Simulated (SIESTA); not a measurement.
## A series of single points on CrN

System: CrN (P-6m2, 2 atoms in the cell).
Method: Kohn-Sham DFT of a periodic cell, LDA, PseudoDojo 0.4 standard, converted to PSML, spin-polarised (SIESTA 5.4.2).

The 7 runs differ only in the geometry, by an even scaling of the cell at fixed fractional positions. The structure derives from a Materials Project entry.

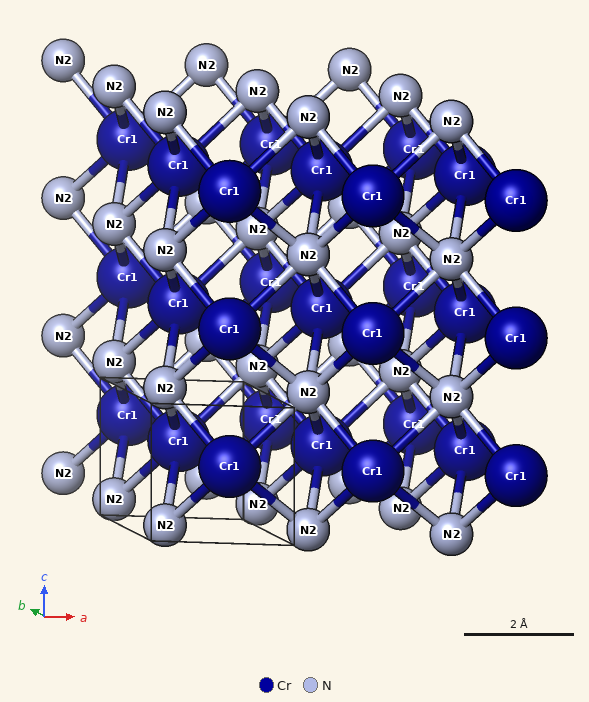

Figure 1. The structure of run 4 (ball-and-stick view of the cell of the calculation, repeated 3 × 3 × 3, seen slightly off an axis; atoms are numbered from 1 in the order of the input). An atom can appear more than once, as a periodic image.

**Input of run 4**
```
SystemName                      CrN
SystemLabel                     CrN
NumberOfSpecies                 2
NumberOfAtoms                   2
%block ChemicalSpeciesLabel
  1  24 Cr
  2   7 N
%endblock ChemicalSpeciesLabel

LatticeConstant                 1.0 Ang
%block LatticeVectors
     2.6717856673     0.0000000000     0.0000000000
    -1.3358928337     2.3138342614     0.0000000000
     0.0000000000     0.0000000000     2.5789430800
%endblock LatticeVectors
AtomicCoordinatesFormat         Fractional
%block AtomicCoordinatesAndAtomicSpecies
     0.6666666667     0.3333333333     0.5000000000  1  Cr
     0.3333333333     0.6666666667     0.0000000000  2  N
%endblock AtomicCoordinatesAndAtomicSpecies

%block kgrid.MonkhorstPack
    8   0   0  0.0
    0   8   0  0.0
    0   0   8  0.0
%endblock kgrid.MonkhorstPack
XC.Functional                   LDA
XC.Authors                      PW92
PAO.BasisSize                   DZP
PAO.EnergyShift                 0.003 Ry
Mesh.Cutoff                     800 Ry
Spin                            polarized
%block DM.InitSpin
    1   3.000
    2   0.000
%endblock DM.InitSpin
OccupationFunction              FD
ElectronicTemperature           0.05 eV
MaxSCFIterations                200
SCF.MustConverge                false
SCF.Mixer.Method                Pulay
SCF.Mixer.Weight                0.1
SCF.Mixer.History               10
SCF.DM.Tolerance                5.0e-05
SCF.H.Tolerance                 1.0e-03 eV
WriteForces                     true
Charge.Mulliken                 end
%block PAO.Basis
  Cr 5
  n=3 0 2
    2.896 0.000
  n=4 0 2
    8.582 0.000
  n=3 1 2
    3.280 0.000
  n=4 1 1
    8.582
  n=3 2 2
    6.330 0.000
%endblock PAO.Basis
```

Command:
```bash
siesta < CrN.fdf > CrN.out 2>&1
```

Lattice vectors (Å) and fractional positions of run 4:
```
   2.671786    0.000000    0.000000
  -1.335893    2.313834    0.000000
   0.000000    0.000000    2.578943
Cr  0.666667  0.333333  0.500000
N   0.333333  0.666667  0.000000
```

Run 3 differs from it as follows:
```diff
-     2.6717856673     0.0000000000     0.0000000000
-    -1.3358928337     2.3138342614     0.0000000000
-     0.0000000000     0.0000000000     2.5789430800
+     2.6538536796     0.0000000000     0.0000000000
+    -1.3269268398     2.2983047045     0.0000000000
+     0.0000000000     0.0000000000     2.5616342157
```

**Results, with one run withheld**

| run | volume per atom (Å³) | free energy per atom, from the lowest run given (meV) | pressure (GPa) |
| --- | --- | --- | --- |
| 1 | 7.493 | 8.73 | 13.66 |
| 2 | 7.653 | 0.00 | 4.04 |
| 3 | 7.812 | ? | ? |
| 4 | 7.972 | 9.10 | −12.57 |
| 5 | 8.131 | 25.16 | −19.66 |
| 6 | 8.290 | 47.98 | −26.06 |
| 7 | 8.450 | 76.82 | −31.74 |

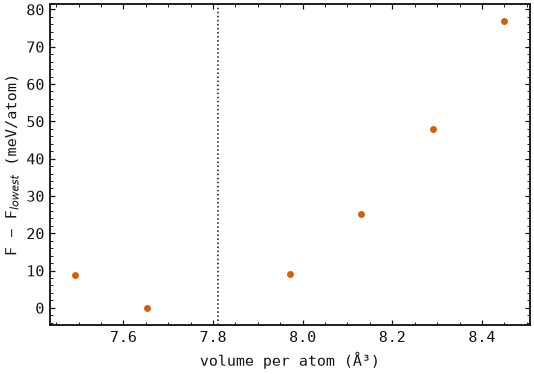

Figure 2. Free energy per atom of the runs given; the dotted line marks run 3.

Estimate the energy of run 3 from the others.

A cubic polynomial in V^(−2/3) (the Birch–Murnaghan form), fitted to the 6 runs given, misses them by at most 0.06 meV per atom. With x = V^(−2/3) − 0.25029 Å⁻², it reads F = 10.258 − 3961.1 x + 3.5104e+05 x² + 67515 x³ (meV per atom). At run 3 it gives 0.40 meV per atom, and the run itself gives 0.43. The slope of the fit gives a pressure −dF/dV of −4.71 GPa there, and the run prints −4.74 GPa. The fit has its minimum at 7.724 Å³ per atom, where V d²F/dV² gives 425 GPa. Cell shape and fractional positions are held, so this is the stiffness under even scaling; the relaxed bulk modulus wasn't computed.

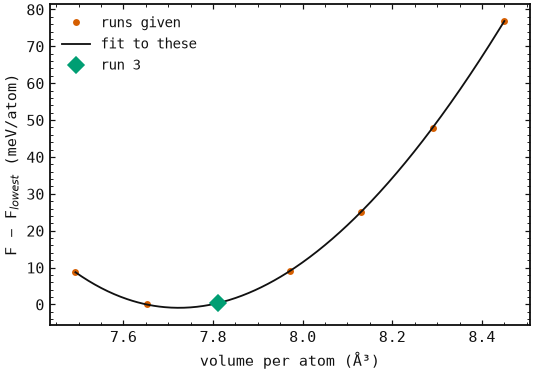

Figure 3. The fit and the withheld run.

**Some lines of the output (run 3)**
```
[...]
outcell: Cell volume (Ang**3)        :     15.6243
stepf: Fermi-Dirac step function
siesta: Etot    =     -2686.648178
siesta: FreeEng =     -2686.657592
        iscf     Eharris(eV)        E_KS(eV)     FreeEng(eV)     dDmax    Ef(eV) dHmax(eV)
siesta: E_KS(eV) =            -2703.3058
siesta: E_KS - E_eggbox =     -2703.3058
siesta: Etot    =     -2703.305849
siesta: FreeEng =     -2703.316264
siesta:         Fermi =      -4.862573
siesta: Cell volume =         15.624341 Ang**3
    Orbital volume contribution        =           1.827168 eV
```

Notes: Points of doubt noted for this run: mulliken charges of long orbitals. With a small basis of atomic orbitals these values can differ much from converged plane-wave results.

Time and hardware: 5 of the runs behind this (LDA single point; inputs of 2 atoms) needed 3.8 to 4.4 min of wall time each (median 4 min), on one thread of Arm Neoverse V1. Launch command of the longest: `siesta CrN.fdf > CrN.out 2>&1`. The hosts were shared with other jobs, which can slow a run.
